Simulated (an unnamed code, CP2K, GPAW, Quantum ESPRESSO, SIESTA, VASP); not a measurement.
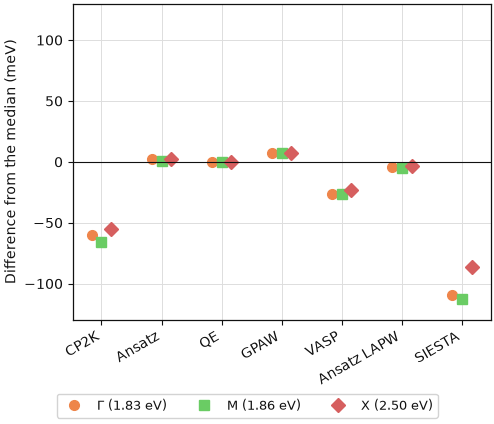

Lowest conduction level at each named k point, counted from the valence-band top at Γ, for rutile TiO$_{2}$, space group P4_2/mnm (No. 136), 6 atoms in the cell; a = 4.600 Å, c = 2.959 Å (tetragonal axes). Seven runs by six programs used PBEsol (no spin polarisation, no spin-orbit coupling) on the same cell and 6×6×9 k mesh. The plot shows each result less the median of the plane-wave and all-electron runs, which the legend gives.

> What spread should one expect between these programs?

The plane-wave and all-electron programs (unnamed code, VASP, unnamed-code LAPW, Quantum ESPRESSO and GPAW) agree within 33 meV at these points. SIESTA departs by up to −113 meV (at M) and CP2K departs by up to −66 meV (at M).

| program | kind | valence electrons | Γ (eV) | M (eV) | X (eV) |
| --- | --- | --- | --- | --- | --- |
| CP2K | local basis | 48 | 1.769 | 1.799 | 2.441 |
| unnamed code | plane waves | 48 | 1.831 | 1.866 | 2.498 |
| Quantum ESPRESSO | plane waves | 48 | 1.829 | 1.865 | 2.496 |
| GPAW | plane waves | 48 | 1.836 | 1.872 | 2.503 |
| VASP | plane waves | 48 | 1.803 | 1.839 | 2.473 |
| unnamed-code LAPW | all-electron | – | 1.825 | 1.860 | 2.493 |
| SIESTA | local basis | 48 | 1.720 | 1.752 | 2.410 |

Settings. POTENTIAL_UZH Ti GTH-PBE-q12, O GTH-PBE-q6; TZVP-MOLOPT-PBE-GTH basis, Fermi-Dirac smearing of 0.05 eV (CP2K 2026.2). Unnamed-code PAW, 420 eV cutoff, Fermi-Dirac smearing of 0.05 eV (unnamed code). GBRV 1.5 PBEsol, 612 eV cutoff, Fermi-Dirac smearing of 0.05 eV (Quantum ESPRESSO). PAW data sets generated in the run's folder for this functional, 800 eV cutoff, Fermi-Dirac smearing of 0.05 eV (GPAW). VASP PAW PBE potentials, release 64 (Ti_sv, O), 520 eV cutoff, Fermi-Dirac smearing of 0.05 eV (VASP 6.6.1). all-electron LAPW, Fermi-Dirac smearing of 0.05 eV (unnamed code). PseudoDojo 0.4 standard (PBEsol files), Fermi-Dirac smearing of 0.05 eV (SIESTA 5.4.2).

LDA, GGA and most meta-GGA functionals understate gaps. The cell is a database's computed one. The unnamed code and VASP: the PAW data sets were made with another functional. SIESTA and CP2K: the basis of atomic orbitals isn't converged, which shifts gaps and empty levels. CP2K: the potentials were made for another functional.

Wall-clock times with 6 atoms in the input: PBEsol band structure in the unnamed code, 13 s on 2 threads; PBEsol single point in the unnamed code, 14 s on 4 threads. The times give a sense of scale. The hosts were shared with other jobs. The unnamed code was a development build. The version of Quantum ESPRESSO was 7.5.
